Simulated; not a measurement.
## MoTe₂: a changed input and its effect

System: MoTe₂ (P-6m2, 3 atoms in the cell).
Method of run 1: DFT PBE, scalar-relativistic, plane waves, PAW, no spin polarisation.

The structure derives from a Materials Project entry. Text and figures count atoms from 1; the logs count them from 0 in places.

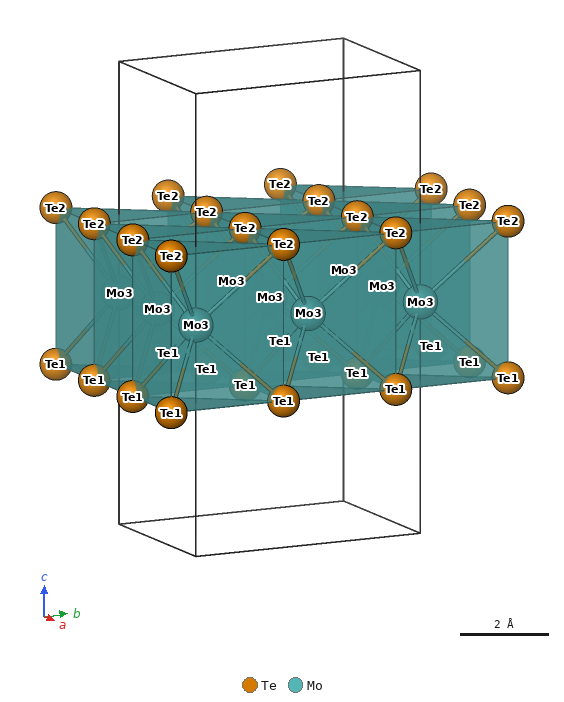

**Figure 1.** The input geometry (polyhedral view of the 2 × 2 repeat of the cell, with the vacuum cut short, seen slightly off an axis; polyhedra are completed across the faces of the cell; atoms are numbered from 1 in the order of the input).

**Input, run 1**
```yaml
crystal:
  lattice:
    - [3.560232814, 0.0, 0.0]
    - [-1.780116407, 3.0832520603, 0.0]
    - [0.0, 0.0, 17.52405782]
  atoms:
    - { symbol: Te, position: [0.33333333, 0.66666667, 0.89785545] }
    - { symbol: Te, position: [0.33333333, 0.66666667, 0.10214455] }
    - { symbol: Mo, position: [0.0, 0.0, 0.0] }
basis:
  ecutwfc: 500
  fft_grid_basis: typed
kpoints:
  mp_grid: { grid: [9, 9, 2] }
hamiltonian:
  xc: pbe
  pseudopotentials: { kind: paw }
scf:
  occupations: { method: gaussian, width: 0.05 }
output:
  forces: true
  stress: true
  eigenvalues: true
  bader: true
  write_density: true
  volumetric_format: npy
  elf: true
```

Command:
```bash
dft run input.yaml --threads 2 --pin off --max-ram 4096MiB --backend cpu --events-out ev --progress --plain --runs-dir out
```

Hardware: 2 threads of Intel Xeon (Sapphire Rapids), 32 GiB of memory available, shared host.

**Output, shortened to warnings, some set-up lines, iterations and results (run 1)**
```
Basis set: ecut = 500 eV, 4959 PW (Γ), exchange–correlation on 54×54×256 points (8 copies of the dense FFT grid, shifted against one another)
Symmetry: 12 space group operations
k-points: 24 of 162 (time reversal used)
Initial density: superposition of atomic densities (neutral atoms: chi_scale 0, normalization atom), corrected by the library's trained network
[...]
SCF iter   1: F=—  HF=-18916.721061 eV  |F-HF|=—  |Δ(HF+E_count)|=         —  Δρ=3.01e-3  dr2=6.22e-3  ethr=1.77e-3  ⟨swp⟩=9.4  Hψ=3396  notcnv=0
SCF iter   2: F=—  HF=-18916.725995 eV  |F-HF|=—  |Δ(HF+E_count)|=   4.93e-3  Δρ=1.64e-3  dr2=1.95e-3  ethr=1.35e-5  ⟨swp⟩=3.1  Hψ=1578  notcnv=0  defer=24
SCF iter   3: F=—  HF=-18916.728945 eV  |F-HF|=—  |Δ(HF+E_count)|=   2.95e-3  Δρ=1.01e-3  dr2=5.24e-3  ethr=4.24e-6  ⟨swp⟩=2.0  Hψ=932  notcnv=0  defer=24  recentre
SCF iter   4: F=—  HF=-18916.728468 eV  |F-HF|=—  |Δ(HF+E_count)|=   4.77e-4  Δρ=1.53e-4  dr2=6.98e-5  ethr=4.24e-6  ⟨swp⟩=2.0  Hψ=810  notcnv=0  defer=24
SCF iter   5: F=—  HF=-18916.728554 eV  |F-HF|=—  |Δ(HF+E_count)|=   8.65e-5  Δρ=5.17e-5  dr2=5.16e-6  ethr=1.52e-7  ⟨swp⟩=2.0  Hψ=823  notcnv=0  defer=24
SCF iter   6: F=—  HF=-18916.728560 eV  |F-HF|=—  |Δ(HF+E_count)|=   5.63e-6  Δρ=9.88e-6  dr2=3.18e-7  ethr=1.12e-8  ⟨swp⟩=2.0  Hψ=860  notcnv=0  defer=24
SCF iter   7: F=-18916.728560 eV  HF=-18916.728560 eV  |F-HF|=6.93e-9  |Δ(HF+E_count)|=   1.97e-7  Δρ=2.34e-6  dr2=1.62e-8  ethr=2.17e-10  ⟨swp⟩=11.8  Hψ=3131  notcnv=0
SCF 1 converged in 7 iterations: F = -18916.728560 eV  dr2 = 1.62e-8
SCF converged after 7 iterations
Free energy (F): -18916.728560 eV
Harris-Foulkes:  -18916.728560 eV  (|F-HF|=6.93e-9)
Internal energy: -18916.728560 eV  (E = F + TS)
E sigma→0 (E₀):  -18916.728560 eV
Fermi energy:    2.319871 eV
--- Per-component energies (eV) ---
  E_band       = -1053.287773
  E_kinetic    = 803.355696
  E_local      = -27258.066962  (includes V_loc(G=0)·N_el)
  E_nonlocal   = -476.396531
  E_hartree    = 13610.300170
  E_xc         = -432.173082
  E_vxc        = -437.447722  (∫ρ·V_xc dr)
  E_paw        = -12526.986726  (= ΣΔE_a)
  E_vpaw       = -905.310678  (= ΣTr[D̂ρ^β])
  E_aug_tail   = -0.000078  (compensation charges beyond the density's cutoff)
  E_ewald      = 7363.238951
  E_smearing   = -0.000000  (= −TS)
  E_closure    = 0.000000  (closes the sum)
  Σ components = -18916.728560   (vs F -18916.728560, Δ=0.00e0)
--- Forces (eV/Å), atoms counted from 1 ---
  atom   1  Te    -0.00000000    -0.00000000    -0.21644657
  atom   2  Te    -0.00000000    -0.00000000     0.21644657
  atom   3  Mo     0.00000000     0.00000000     0.00000000
  max |Σ_I F_I| component: 9.25e-18 eV/Å
--- Stress (GPa, compression-positive) ---
        0.149399       0.000000       0.000000
       -0.000000       0.149399       0.000000
        0.000000       0.000000       0.645347
  P = ⅓ Tr σ = 0.3147 GPa (3.147 kbar)
--- Bader charges: 3 sites ---
  site symbol  charge [e]  shift [e]
     0     Te     -0.3048     0.0003
     1     Te     -0.3048     0.0003
     2     Mo      0.6096     0.0006
  estimated error of the sums over rays = 8.1e-4 e
```

Run 2 used a changed input.

**The two runs side by side**

| quantity | run 1 | run 2 |
| --- | --- | --- |
| outcome | converged | converged |
| free energy per atom (eV) | −6305.5762 | −6305.5735 |
| gap on the mesh (eV) | 1.05 | 1.05 |
| pressure (GPa) | 0.31 | 0.33 |
| largest force (eV/Å) | 0.216 | 0.399 |
| SCF iterations | 7 | 8 |
| irreducible k-points | 24 | 50 |
| plane waves at Γ | 4959 | 4959 |
| wall time (shared host) | 15 s | 21 s |

What was changed in the input?

The change (lines with − go, lines with + come):
```diff
-    - { symbol: Te, position: [0.33333333, 0.66666667, 0.89785545] }
+    - { symbol: Te, position: [0.3414416518, 0.6828833137, 0.89785545] }
-  elf: true
```

With the same functional and potentials, run 2 lies 2.7 meV per atom higher. The largest force goes from 0.216 to 0.399 eV/Å. The SCF takes 8 iterations against 7. The irreducible k-points go from 24 to 50. On the same kind of shared host run 2 took about 1.4 times as long.

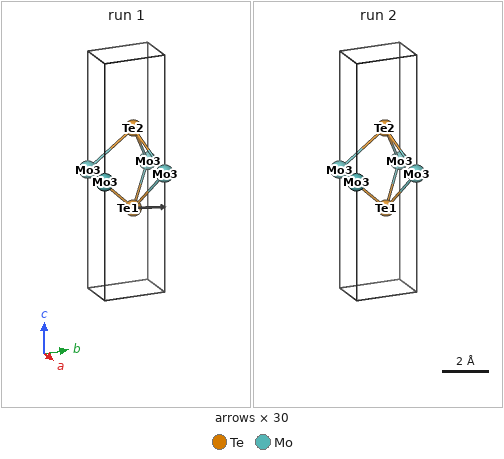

**Figure 2.** The two input geometries at one scale (ball-and-stick view of the cell of the calculation, with the vacuum cut short, seen slightly off an axis). The black arrows on the first give the shifts of the atoms relative to the cell, magnified 30 times. Te1 moves most: 0.050 Å. Mo stays in place. The cell doesn't change. Among the contacts that change: Te1–Mo3 2.726 → 2.764 Å.

**Output, shortened to warnings, some set-up lines, iterations and results (run 2)**
```
Basis set: ecut = 500 eV, 4959 PW (Γ), exchange–correlation on 54×54×256 points (8 copies of the dense FFT grid, shifted against one another)
Symmetry: 2 space group operations
k-points: 50 of 162 (time reversal used)
Initial density: superposition of atomic densities (neutral atoms: chi_scale 0, normalization atom), corrected by the library's trained network
[...]
SCF iter   1: F=—  HF=-18916.712836 eV  |F-HF|=—  |Δ(HF+E_count)|=         —  Δρ=3.01e-3  dr2=6.18e-3  ethr=1.77e-3  ⟨swp⟩=9.5  Hψ=7141  notcnv=0
SCF iter   2: F=—  HF=-18916.717838 eV  |F-HF|=—  |Δ(HF+E_count)|=   5.00e-3  Δρ=1.63e-3  dr2=1.93e-3  ethr=1.34e-5  ⟨swp⟩=3.0  Hψ=3182  notcnv=0  defer=50
SCF iter   3: F=—  HF=-18916.720781 eV  |F-HF|=—  |Δ(HF+E_count)|=   2.94e-3  Δρ=9.98e-4  dr2=5.16e-3  ethr=4.20e-6  ⟨swp⟩=2.0  Hψ=1938  notcnv=0  recentre
SCF iter   4: F=—  HF=-18916.720305 eV  |F-HF|=—  |Δ(HF+E_count)|=   4.77e-4  Δρ=1.50e-4  dr2=6.80e-5  ethr=4.20e-6  ⟨swp⟩=2.0  Hψ=1690  notcnv=0
SCF iter   5: F=—  HF=-18916.720390 eV  |F-HF|=—  |Δ(HF+E_count)|=   8.50e-5  Δρ=5.10e-5  dr2=5.43e-6  ethr=1.48e-7  ⟨swp⟩=2.0  Hψ=1715  notcnv=0
SCF iter   6: F=—  HF=-18916.720396 eV  |F-HF|=—  |Δ(HF+E_count)|=   6.00e-6  Δρ=1.94e-5  dr2=6.78e-6  ethr=1.18e-8  ⟨swp⟩=2.0  Hψ=1791  notcnv=0
SCF iter   7: F=—  HF=-18916.720395 eV  |F-HF|=—  |Δ(HF+E_count)|=   3.51e-7  Δρ=8.26e-6  dr2=8.09e-7  ethr=1.18e-8  ⟨swp⟩=2.0  Hψ=1565  notcnv=0
SCF iter   8: F=-18916.720395 eV  HF=-18916.720395 eV  |F-HF|=1.02e-8  |Δ(HF+E_count)|=   4.14e-9  Δρ=2.20e-6  dr2=3.01e-8  ethr=2.17e-10  ⟨swp⟩=5.3  Hψ=5934  notcnv=0
SCF 1 converged in 8 iterations: F = -18916.720395 eV  dr2 = 3.01e-8
SCF converged after 8 iterations
Free energy (F): -18916.720395 eV
Harris-Foulkes:  -18916.720395 eV  (|F-HF|=1.02e-8)
Internal energy: -18916.720395 eV  (E = F + TS)
E sigma→0 (E₀):  -18916.720395 eV
Fermi energy:    2.320631 eV
--- Per-component energies (eV) ---
  E_band       = -1053.294176
  E_kinetic    = 803.375007
  E_local      = -27258.330596  (includes V_loc(G=0)·N_el)
  E_nonlocal   = -476.390481
  E_hartree    = 13610.417646
  E_xc         = -432.176926
  E_vxc        = -437.452677  (∫ρ·V_xc dr)
  E_paw        = -12526.988762  (= ΣΔE_a)
  E_vpaw       = -905.312525  (= ΣTr[D̂ρ^β])
  E_aug_tail   = -0.000077  (compensation charges beyond the density's cutoff)
  E_ewald      = 7363.373794
  E_smearing   = -0.000000  (= −TS)
  E_closure    = -0.000000  (closes the sum)
  Σ components = -18916.720395   (vs F -18916.720395, Δ=0.00e0)
--- Forces (eV/Å), atoms counted from 1 ---
  atom   1  Te     0.00000000    -0.32277109    -0.23526377
  atom   2  Te     0.00000000    -0.01784281     0.21714772
  atom   3  Mo     0.00000000     0.34061337     0.01813383
  max |Σ_I F_I| component: 1.78e-5 eV/Å
--- Stress (GPa, compression-positive) ---
        0.303688       0.000000       0.000000
        0.000000       0.012104       0.454604
        0.000000       0.454604       0.674445
  P = ⅓ Tr σ = 0.3301 GPa (3.301 kbar)
--- Bader charges: 3 sites ---
  site symbol  charge [e]  shift [e]
     0     Te     -0.3044     0.0003
     1     Te     -0.3048     0.0003
     2     Mo      0.6092     0.0006
  estimated error of the sums over rays = 7.4e-4 e
```
